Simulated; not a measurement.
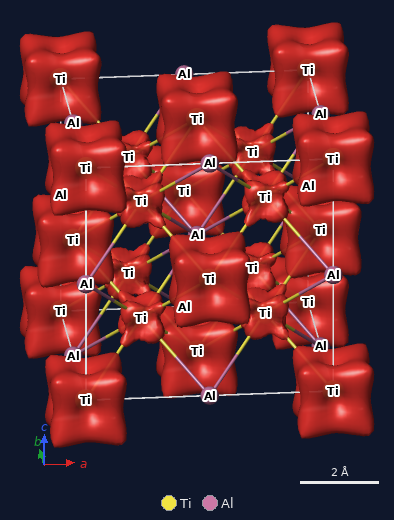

Figure. Ti$_{3}$Al. Isosurfaces of the spin density at +0.08 (red) and −0.08 e/Å³ (blue), seen at an oblique angle. Sticks mark near contacts.

Space group Fm-3m; a cell that goes back to a database of computed crystals (as listed there, or changed since), not necessarily the ambient phase; spin-polarised.

The calculation used DFT r2SCAN, scalar-relativistic, plane waves, PAW.

In a PAW calculation such maps are meaningful between the atoms, not at the nuclei.

```xyz
16
Lattice="6.4607 0.0000 0.0000 0.0000 6.4607 0.0000 0.0000 0.0000 6.4607" Properties=species:S:1:pos:R:3 pbc="T T T"
Ti    4.8455    1.6152    1.6152
Ti    1.6152    4.8455    1.6152
Ti    1.6152    1.6152    4.8455
Ti    4.8455    4.8455    4.8455
Ti    1.6152    1.6152    1.6152
Ti    4.8455    4.8455    1.6152
Ti    4.8455    1.6152    4.8455
Ti    1.6152    4.8455    4.8455
Ti    0.0000    0.0000    0.0000
Ti    3.2304    3.2304    0.0000
Ti    3.2304    0.0000    3.2304
Ti    0.0000    3.2304    3.2304
Al    3.2304    0.0000    0.0000
Al    0.0000    3.2304    0.0000
Al    0.0000    0.0000    3.2304
Al    3.2304    3.2304    3.2304
```

Where is the spin, and how is it ordered?

The largest spin moments sit on Ti: +1.4 μB (×4) in one cell of 16 atoms, with smaller moments on other sites: Ti (up to +0.28 μB) and Al (up to −0.06 μB): parallel main moments, as the calculation's own cell holds one site of this kind. The cell of the calculation (4 atoms) carries 2.4 μB of net spin moment. Only one sign reaches the isovalue.

The run behind this (4 atoms in its input, 2 SCF iterations) needed 6.3 min on one thread of AMD EPYC (Zen 3), with a peak memory of 0.82 GiB. Launch command: `dft run input.yaml --threads 1 --pin off --max-ram 2560MiB --backend cpu --events-out ev --progress --plain --runs-dir out`. The host was shared, and the program was a development build.
